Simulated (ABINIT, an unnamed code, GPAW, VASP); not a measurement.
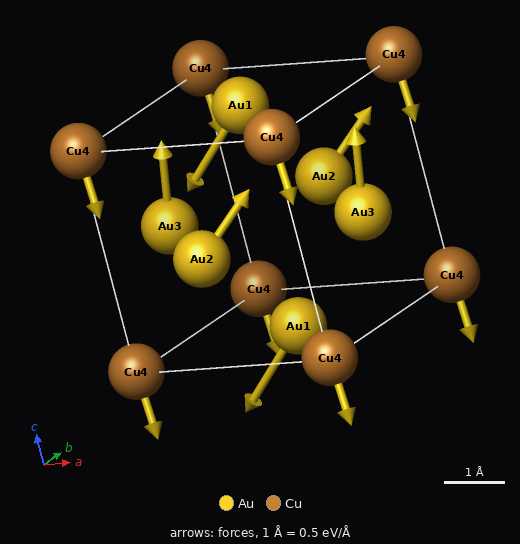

CuAu₃ (4 atoms) with its atoms moved off their places at random, by some hundredths of an ångström. The arrows are the forces from GPAW (PAW data 1.2.1). The parent cell is a structure as deposited in the Crystallography Open Database.

```
Au Cu
1.0
     3.98000    0.00000    0.00000
     0.00000    3.98000    0.00000
     0.00000    0.00000    3.98000
Au Cu
3 1
Direct
  0.52201 0.49983 0.99671
  0.49135 0.99340 0.49211
  0.00488 0.49655 0.48390
  0.00104 0.00460 0.00834
```

The same cell was run in four programs or potential sets. Alike in all runs: functional PBE; k mesh 7 × 7 × 7 on the run's cell of 4 atoms; occupations fermi-dirac, width 0.05 eV; no spin polarisation; no spin-orbit coupling. The table gives the size of the force on each atom, with the net force on the cell removed.

```tsv
program	force on Au1 (eV/Å)	force on Au2 (eV/Å)	force on Au3 (eV/Å)	force on Cu4 (eV/Å)
GPAW (PAW data 1.2.1)	0.737	0.496	0.568	0.384
ABINIT (JTH PAW PBE v2.0)	?	?	?	?
unnamed-code LAPW (all-electron)	0.681	0.458	0.526	0.357
VASP (PBE potentials, release 64 Au, Cu)	0.677	0.456	0.524	0.358
```

Estimate the row of ABINIT (JTH PAW PBE v2.0).

Answer. 0.693 eV/Å on Au1, 0.471 eV/Å on Au2, 0.537 eV/Å on Au3 and 0.370 eV/Å on Cu4. The medians of the other rows are 0.681, 0.458, 0.526, 0.358 eV/Å.

How well do the programs agree?

Answer. The force on Au1, the largest, spans 0.677 to 0.737 eV/Å. Against the median force vectors, the rows deviate by 0.007 eV/Å rms as a rule, and GPAW (PAW data 1.2.1) most, by 0.036 eV/Å. With one functional throughout, the spread comes from potentials, basis sets and numerical settings. Deviations count direction as well as size.

Cost of the runs:

- GPAW: on 1 thread of an Intel Xeon at 2.7 GHz, started by `OMP_NUM_THREADS=1 python run.py`.
- ABINIT: on 1 thread of an Intel Xeon 6975P-C (Granite Rapids), started by `abinit run.abi > log 2>&1`.
- unnamed code: 268 s of wall time on 2 threads of an Intel Xeon Platinum 8488C (Sapphire Rapids), started by `dft run input.yaml --threads 2 --pin off --max-ram 6144MiB --backend cpu --events-out ev --progress --plain --runs-dir out`.
- VASP: on 1 core of an Intel Xeon Platinum 8488C (Sapphire Rapids), started by `mpirun -np 1 vasp_std > vasp.out`.

Time is that of a single run on a host shared with other jobs, which can slow it. A run may also have computed things that aren't shown. The unnamed code was a development build.
